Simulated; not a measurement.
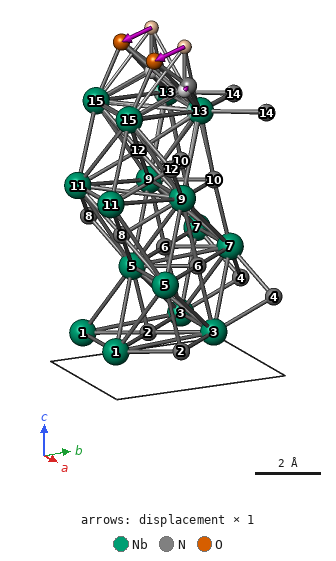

This is a constrained relaxation of a slab of composition Nb8N8O (cut from the P6_3/mmc phase). The starting structure is drawn faded, the final one solid; purple arrows show the displacements, at their true length.

The picture is a ball-and-stick view of the 2 × 1 repeat of the cell, outlined in the plane, without the vacuum (origin shifted), seen slightly off an axis.

Case: O put at a top N site. The slab is the (1 0 1) face of NbN with O on it. 8 atoms are held fixed.

Computed with an electronic-structure code, DFT PBEsol, scalar-relativistic, plane waves, PAW. Settings: plane-wave cutoff 420 eV; k-point mesh 10 × 5 × 1; occupations gaussian; smearing width 0.1 eV; no spin polarisation; dipole correction; atoms relaxed in a fixed cell; force threshold 0.03 eV/Å; at most 70 steps.

**Which element moves most?**

Oxygen: up to 1.06 Å, against 0.18 Å for nitrogen.

**What did the optimiser do to the structure, and how much energy did it gain?**

The energy falls by 1.460 eV per cell of the calculation in 12 geometry steps. Largest force component left free by the constraints: 3.2 eV/Å at the start, 0.026 eV/Å at the end. The O atom moves most: 1.06 Å at 69° to the normal (−c side). Largest moves by element: O 1.06 Å, N 0.18 Å, Nb 0.08 Å. The cell stays as it was. Some distances before and after: Nb–O 2.872 → 1.973 Å, Nb–O 2.989 → 3.237 Å, N–Nb 2.011 → 2.148 Å, Nb–Nb 3.263 → 3.204 Å. Bond angles that change, for instance: Nb–N–O 114.5° → 63.4°, Nb–N–O 119.9° → 133.9°, Nb–N–Nb 103.4° → 99.7°.

Limits of the set-up: the periodic images lie only 3.0 Å apart, so the values are limited by the cell's size.

Time and hardware: the PBEsol relaxation behind this (17 atoms in its input) took 15 min (wall time) on 4 threads of Intel Xeon at 2.5 GHz (Skylake/Cascade Lake), with a peak memory of 1.8 GiB. Launch command: `dft run input.yaml --threads 4 --pin off --max-ram 10240MiB --backend cpu --events-out ev --progress --plain --runs-dir out`. The host was shared, so the time is rough. The program was a development build.
